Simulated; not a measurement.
```xyz
2
Lattice="3.5711 0.0000 0.0000 0.0000 3.5711 0.0000 0.0000 0.0000 3.5711" Properties=species:S:1:pos:R:3 pbc="T T T"
Zr    0.0000    0.0000    0.0000
Zr    1.7855    1.7855    1.7855
```

Space group Im-3m; computed pressure about 2 GPa in this cell.

All numbers below come from Kohn-Sham DFT of a periodic cell, RPBE, built-in PAW.

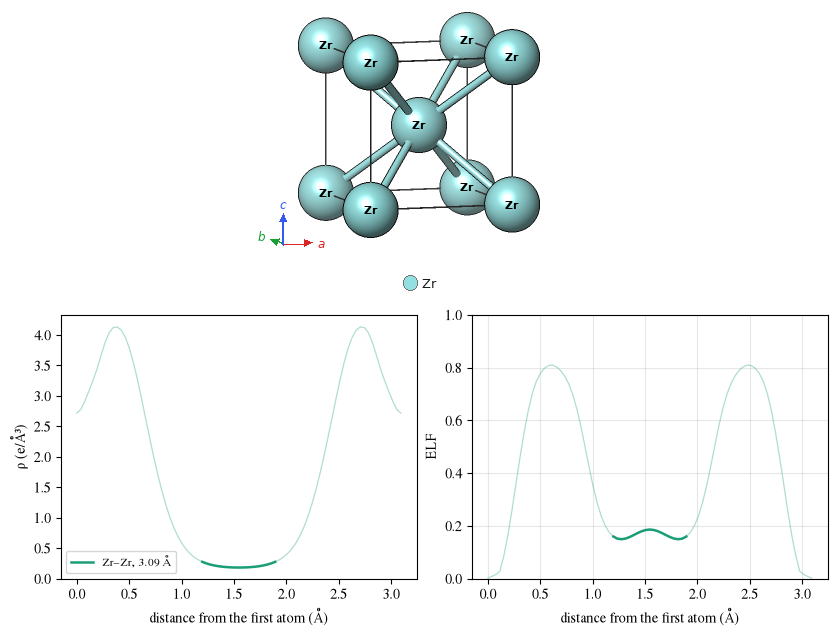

Zr. Valence pseudo-density and electron localisation function along straight lines between neighbouring atoms. Thin, pale parts lie inside the atomic spheres. The structure is drawn too.

The density is the valence pseudo-density of a PAW calculation; it isn't the true density close to the nuclei.

> What can be read from the curves?

Zr–Zr (3.09 Å): the density is about 0.18 e/Å³ at the midpoint; the ELF is about 0.20 at the midpoint: no shared electron pair shows on this line.

Time and hardware: the RPBE single point behind this took 0.59 s of wall time on 2 threads of Arm Neoverse V2, with a peak memory of 0.27 GiB. The host was shared with other jobs. The program was a development build.
